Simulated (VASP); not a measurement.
# Energy of NdAs along an even scaling of the cell

System: NdAs (Fm-3m, 2 atoms in the cell).
Method: Kohn-Sham DFT of a periodic cell, PBE, VASP PAW PBE potentials, recommended, spin-polarised (VASP 6.6.1).

The 7 runs differ only in the geometry, by an even scaling of the cell at fixed fractional positions. The structure derives from an entry of the Crystallography Open Database.

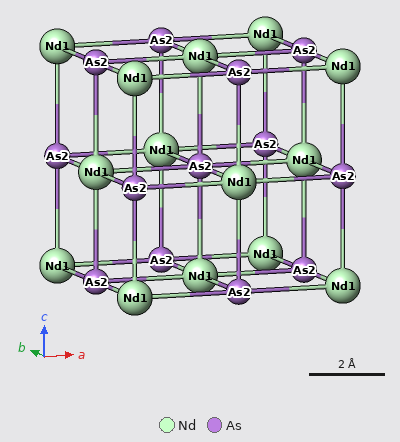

Figure 1. The structure of run 4 (ball-and-stick view of the cell 4 times as large as that of the calculation, set on its symmetry axes, seen slightly off an axis; atoms are numbered from 1 in the order of the input).

## INCAR of run 4
```
PREC = Accurate
ENCUT = 520
EDIFF = 1E-7
ISMEAR = -1
SIGMA = 0.05
LREAL = F
LASPH = T
NELM = 150
ALGO = Normal
ISIF = 2
LWAVE = F
LCHARG = F
ISPIN = 2
MAGMOM = 3 0
LORBIT = 11
LMAXMIX = 6
GGA = PE
NBANDS = 20
```

## KPOINTS of run 4
```
Automatic mesh
0
Gamma
  8 8 8
```

## POSCAR of run 4
```
NdAs
1.0
    0.0000000000      2.9790000000      2.9790000000
    2.9790000000      0.0000000000      2.9790000000
    2.9790000000      2.9790000000      0.0000000000
Nd As
1 1
Direct
    0.0000000000      0.0000000000      0.0000000000
    0.5000000000      0.5000000000      0.5000000000
```

Command:
```bash
cat potpaw_PBE.64/Nd/POTCAR potpaw_PBE.64/As/POTCAR > POTCAR
mpirun -np 1 vasp_std > vasp.out
```

Run 2 has the same physical settings and fractional positions; its lattice vectors (Å) are:
```
   0.000000    2.938738    2.938738
   2.938738    0.000000    2.938738
   2.938738    2.938738    0.000000
```

## Results, with one run withheld

```tsv
run	volume per atom (Å³)	free energy per atom, from the lowest run given (meV)	pressure (GPa)
1	24.851	62.31	7.73
2	25.379	?	?
3	25.908	22.32	4.30
4	26.437	10.34	2.81
5	26.966	3.03	1.47
6	27.494	0.00	0.23
7	28.023	0.86	−0.89
```

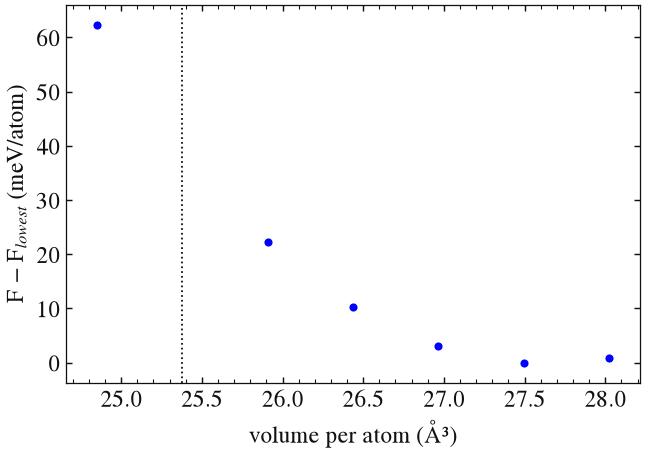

Figure 2. Free energy per atom of the runs given; the dotted line marks run 2.

Estimate the energy of run 2 from the others.

A cubic polynomial in V^(−2/3) (the Birch–Murnaghan form), fitted to the 6 runs given, misses them by at most 0.01 meV per atom. With x = V^(−2/3) − 0.11228 Å⁻², it reads F = 7.9202 + 5588.1 x + 9.6857e+05 x² − 3.2076e+05 x³ (meV per atom). At run 2 it gives 39.50 meV per atom, and the run itself gives 39.46. The slope of the fit gives a pressure −dF/dV of 6.03 GPa there, and the run prints 5.94 GPa. The two needn't agree exactly: the fit is approximate, and the printed stress carries an error of its own. The fit has its minimum at 27.636 Å³ per atom, where V d²F/dV² gives 59.9 GPa: the bulk modulus at this level, since symmetry fixes the shape and the positions.

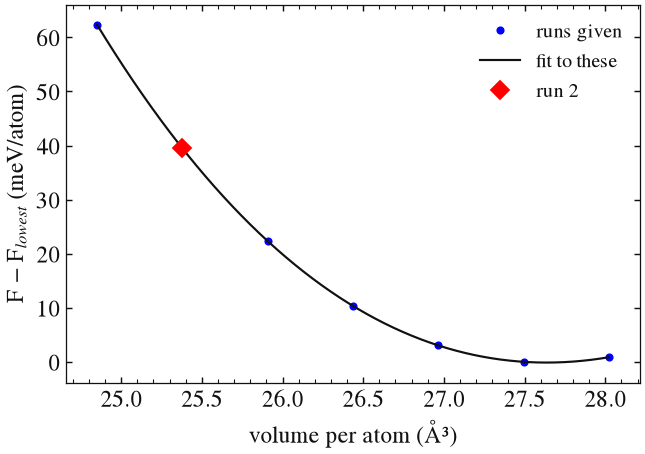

Figure 3. The fit and the withheld run.

## OSZICAR and lines of OUTCAR (run 2)
```
N       E                     dE             d eps       ncg     rms          rms(c)
DAV:   1     0.118944428943E+03    0.11894E+03   -0.75521E+03  2988   0.225E+03
DAV:   2     0.350934381414E+00   -0.11859E+03   -0.10465E+03  3572   0.276E+02
DAV:   3    -0.145952978635E+02   -0.14946E+02   -0.14494E+02  3676   0.128E+02
DAV:   4    -0.151616420458E+02   -0.56634E+00   -0.56064E+00  4380   0.160E+01
DAV:   5    -0.151790188937E+02   -0.17377E-01   -0.17350E-01  3232   0.226E+00    0.360E+01
DAV:   6    -0.414632043580E+02   -0.26284E+02   -0.11899E+02  3560   0.141E+02    0.739E+01
DAV:   7    -0.135314621899E+02    0.27932E+02   -0.10713E+02  3372   0.103E+02    0.345E+01
DAV:   8    -0.137948100740E+02   -0.26335E+00   -0.11791E+00  3764   0.762E+00    0.172E+01
DAV:   9    -0.137667430576E+02    0.28067E-01   -0.70193E-01  3652   0.106E+01    0.113E+01
DAV:  10    -0.139948622475E+02   -0.22812E+00   -0.81147E-02  3704   0.437E+00    0.806E+00
DAV:  11    -0.140184601097E+02   -0.23598E-01   -0.15035E-02  4056   0.158E+00    0.389E+00
DAV:  12    -0.140194836882E+02   -0.10236E-02   -0.63376E-03  3956   0.123E+00    0.230E+00
DAV:  13    -0.140201873405E+02   -0.70365E-03   -0.18689E-03  3664   0.911E-01    0.134E+00
DAV:  14    -0.140216106855E+02   -0.14233E-02   -0.78943E-04  3824   0.374E-01    0.453E-01
DAV:  15    -0.140215527805E+02    0.57905E-04   -0.50097E-04  3592   0.528E-01    0.307E-01
DAV:  16    -0.140215618713E+02   -0.90908E-05   -0.56064E-05  3980   0.109E-01    0.144E-01
DAV:  17    -0.140215629044E+02   -0.10331E-05   -0.55254E-06  3812   0.384E-02    0.811E-02
DAV:  18    -0.140215599644E+02    0.29400E-05   -0.31247E-05  3756   0.129E-01    0.415E-02
DAV:  19    -0.140215596560E+02    0.30834E-06   -0.30766E-06  3984   0.221E-02    0.154E-02
DAV:  20    -0.140215593611E+02    0.29493E-06   -0.13100E-07  2212   0.458E-03    0.282E-03
DAV:  21    -0.140215591740E+02    0.18708E-06   -0.42335E-08  1544   0.380E-03    0.258E-03
DAV:  22    -0.140215591329E+02    0.41085E-07   -0.12117E-08  1552   0.238E-03
   1 F= -.14021559E+02 E0= -.14018692E+02  d E =-.573462E-02  mag=     3.0022
[... from OUTCAR:]
  free energy    TOTEN  =       -14.02155913 eV
  energy without entropy =      -14.01582451  energy(sigma->0) =      -14.01869182
 E-fermi :   4.6494     XC(G=0): -10.2796     alpha+bet :-12.4148
  free  energy   TOTEN  =       -14.0215591329 eV
  energy  without entropy=      -14.0158245099  energy(sigma->0) =      -14.01869182
```

Wall-clock times with 2 atoms in the input: PBE equation of state (6 runs), 67 to 86 s each; PBE single point, 78 s. They ran on one MPI rank of Intel Xeon Platinum 8559C (Emerald Rapids). This isn't a like-for-like benchmark. The hosts were shared with other jobs, which can slow a run.
